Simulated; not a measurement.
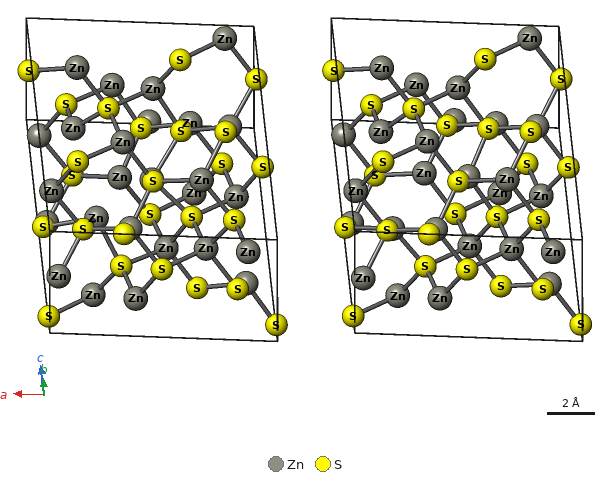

Two geometries of a defect cell of composition Zn₂₄S₂₃ (cell charge +1), drawn at one scale. One is the start of a relaxation, the other its converged end. A ball-and-stick model of the cell of the calculation (origin shifted), seen from a free direction.

These are results of an electronic-structure code, DFT PBE, scalar-relativistic, plane waves, PAW, not measurements. (plane-wave cutoff 420 eV; k-point mesh 2 × 2 × 2; occupations gaussian; smearing width 0.01 eV; mesh shifted by (0.5, 0.5, 0.5); collinear spin; atoms relaxed in a fixed cell; force threshold 0.025 eV/Å; at most 45 steps)

Which one is relaxed?

The right one is the relaxed one. Case: S vacancy (site b), charge +1, atoms relaxed at the host's cell. The largest moves, 0.62 Å, are those of Zn atoms. By element the largest moves are Zn 0.62 Å, S 0.14 Å. The lattice vectors keep their values. Near-neighbour distances that change, for instance: S–Zn 2.493 → 2.321 Å, S–Zn 2.427 → 2.320 Å, S–Zn 2.409 → 2.360 Å, S–Zn 2.387 → 2.355 Å. Among the angles between lasting bonds that change: S–Zn–S 94.9° → 112.0°, Zn–S–Zn 119.4° → 105.9°, S–Zn–S 100.7° → 112.9°. Over 6 accepted moves (7 points after the start) the energy falls by 0.950 eV per cell of the calculation. The largest force component goes from 0.71 to 0.014 eV/Å. 1 step only repeated the SCF at the same geometry.

Limits of the set-up: the cell is charged, on a uniform background, and energies carry no finite-size correction.

Timing: the PBE relaxation behind this (47 atoms in its input) took 9.2 min on 4 threads of Intel Xeon Platinum 8259CL (Skylake/Cascade Lake), with a peak memory of 4.6 GiB. Launch command: `dft run input.yaml --threads 4 --pin off --max-ram 10240MiB --backend cpu --events-out ev --progress --plain --runs-dir out`. The machine was shared with other jobs. The program was a development build.
